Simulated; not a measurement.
CsPbCl₃

```xyz
20
Lattice="5.8011 0.0000 0.0000 0.0000 11.2683 0.0000 0.0000 0.0000 11.2676" Properties=species:S:1:pos:R:3 pbc="T T T"
Cs    2.9006    5.6342    5.5627
Cs    2.9006    0.0000   11.1965
Cs    2.9006    0.0000    5.5332
Cs    2.9006    5.6342   11.1670
Pb    0.0000    2.8201    2.7350
Pb    0.0000    8.4543    8.3688
Pb    0.0000    8.4482    2.7350
Pb    0.0000    2.8140    8.3688
Cl    0.0000    2.1584    5.5535
Cl    0.0000    7.7926   11.1873
Cl    2.9006    8.4558    2.7312
Cl    2.9006    2.8216    8.3650
Cl    2.9006    2.8126    2.7312
Cl    2.9006    8.4467    8.3650
Cl    0.0000    5.6342    3.4033
Cl    0.0000    0.0000    9.0371
Cl    0.0000    0.0000    2.0868
Cl    0.0000    5.6342    7.7206
Cl    0.0000    9.1099    5.5535
Cl    0.0000    3.4757   11.1873
```

Space group Amm2; a cell that goes back to a database of computed crystals (as listed there, or changed since), not necessarily the ambient phase; started from the database_38 prototype, which need not be the ambient phase.

Method: DFT PBE, scalar-relativistic, plane waves, PAW.

The density is the valence pseudo-density of a PAW calculation; it isn't the true density close to the nuclei.

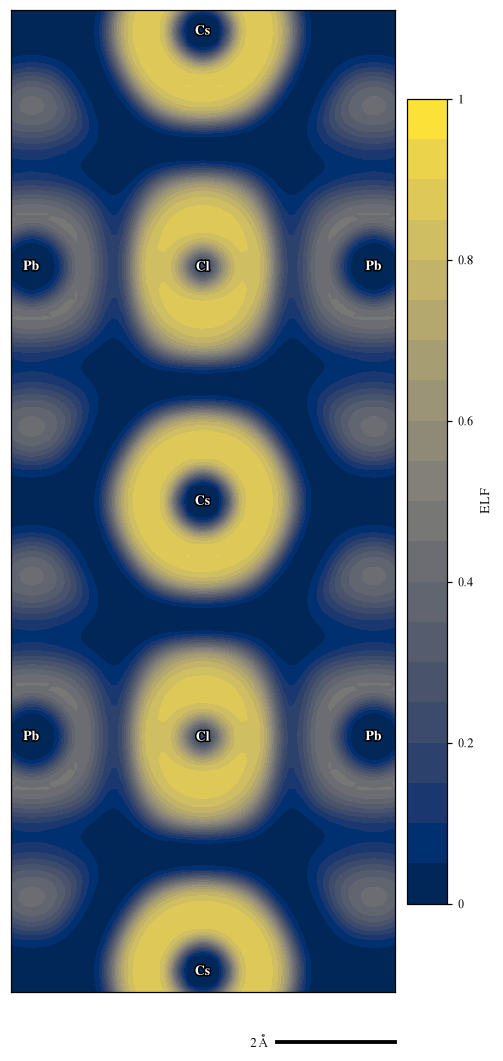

Figure 1. Electron localisation function on the (011̄) plane of the conventional cell.

Question: Describe what can be read from this map.

Answer:
- Atoms in the plane: Cs, Pb and Cl.
- Pb–Cl (2.90 Å): the ELF peaks at about 0.85 in the valence shell of Cl, 0.8 Å from its nucleus, and drops to about 0.15 between the two atoms.
- Cs–Cl (4.00 Å): the ELF is about 0 at the midpoint (an ionic contact with no shared pair).
- The features right at Cs lie inside the PAW spheres, where the map follows smoothed inner orbitals and isn't to be read closely.

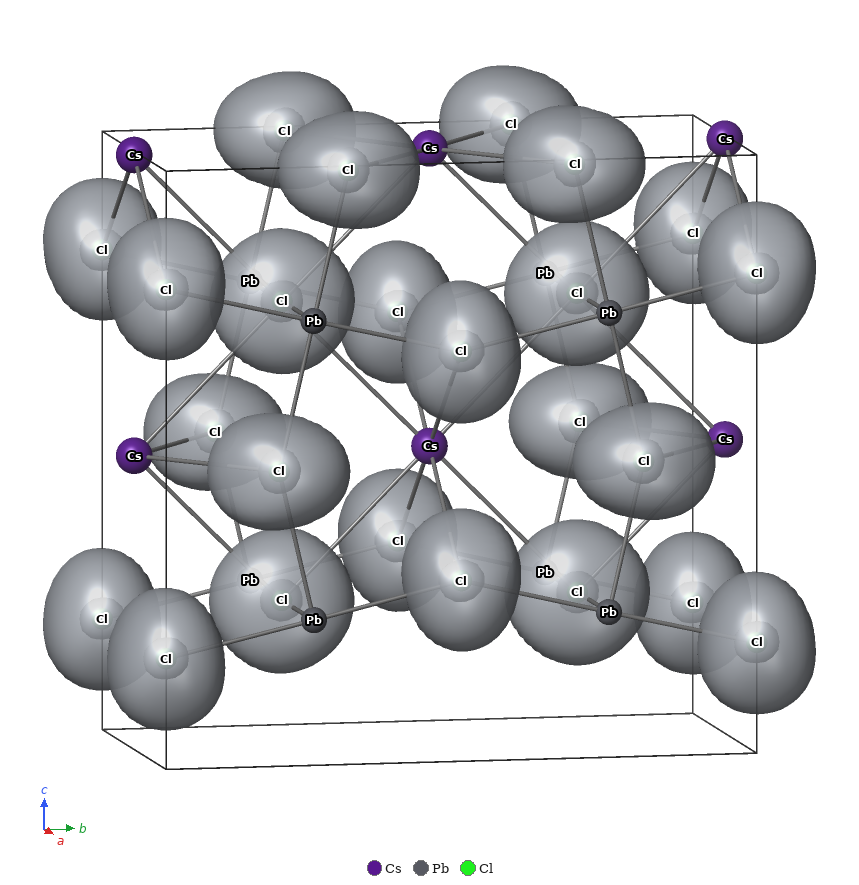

Figure 2. Isosurface of the electron localisation function at 0.7 (grey), seen slightly off an axis. Core shells and regions of very low density are left out. Sticks mark near contacts.

Question: What do the ELF domains correspond to?

Answer: At this value the surface marks out twelve regions wrapped around Cl (the valence shell of each), counted in one cell of 20 atoms. Regions shared between cells count once.


Pb–Cl (2.89 Å): the ELF peaks at about 0.85 in the valence shell of Cl, 0.8 Å from its nucleus, and drops to about 0.20 between the two atoms. Cs–Cl (3.62 Å): the ELF is about 0.05 at the midpoint: a largely ionic contact.

Question: Does the calculation give a band gap?

Answer: It is gapped, with a Kohn–Sham gap of 2.4 eV on the k-point mesh, an upper bound to the gap of this method.

Run time: the PBE cell relaxation behind this (10 atoms in its input) took 5.2 min on one thread of Intel Xeon at 2.7 GHz, with a peak memory of 0.78 GiB. The command was `dft run input.yaml --threads 1 --pin off --max-ram 2560MiB --backend cpu --events-out ev --progress --plain --runs-dir out`. The host was shared, and the program was a development build.
